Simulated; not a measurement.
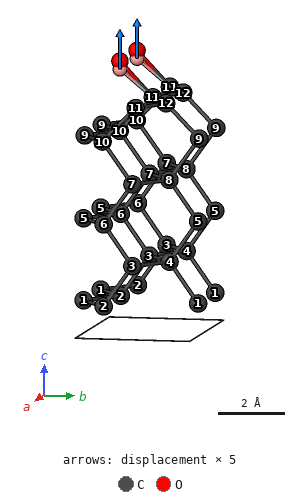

This is a constrained relaxation of a slab of composition C12O (cut from the Fd-3m phase). The starting structure is drawn faded, the final one solid; blue arrows show the displacements, magnified 5 times.

The picture is a ball-and-stick view of the 2 × 1 repeat of the cell, outlined in the plane, without the vacuum, seen slightly off an axis.

Case: O over the place (1/4, 3/4) of the surface cell, its height relaxed. The slab is the (1 1 0) face of C with O on it. 12 atoms are held fixed.

Computed with an electronic-structure code, DFT PBEsol, scalar-relativistic, plane waves, PAW. Set-up: plane-wave cutoff 420 eV; k-point mesh 11 × 8 × 1; occupations gaussian; smearing width 0.05 eV; collinear spin; dipole correction; atoms relaxed in a fixed cell; force threshold 0.02 eV/Å; at most 25 steps.

Q: What happened in the run?

A: After 4 geometry steps the energy has fallen by 0.492 eV per cell of the calculation. The largest force component left free by the constraints goes from 4.3 to 0.00072 eV/Å. The largest move is that of the O atom, 0.25 Å along the normal (+c). C stays in place. The cell stays as it was. Near-neighbour distances that change, for instance: C–O 1.425 → 1.596 Å. Among the angles between lasting bonds that change: C–C–O 91.5° → 97.8°, C–C–O 133.2° → 127.6°. The program noted that the starting moments weren't kept.

Limits of the set-up: the periodic images lie only 2.5 Å apart, so the values are limited by the cell's size.

Run time: the PBEsol relaxation behind this (13 atoms in its input) took 7.4 min (wall time) on 2 threads of Arm Neoverse V2, with a peak memory of 0.89 GiB. Command: `dft run input.yaml --threads 2 --pin off --max-ram 5120MiB --backend cpu --events-out ev --progress --plain --runs-dir out`. The host was shared, so the time is rough. The program was a development build.
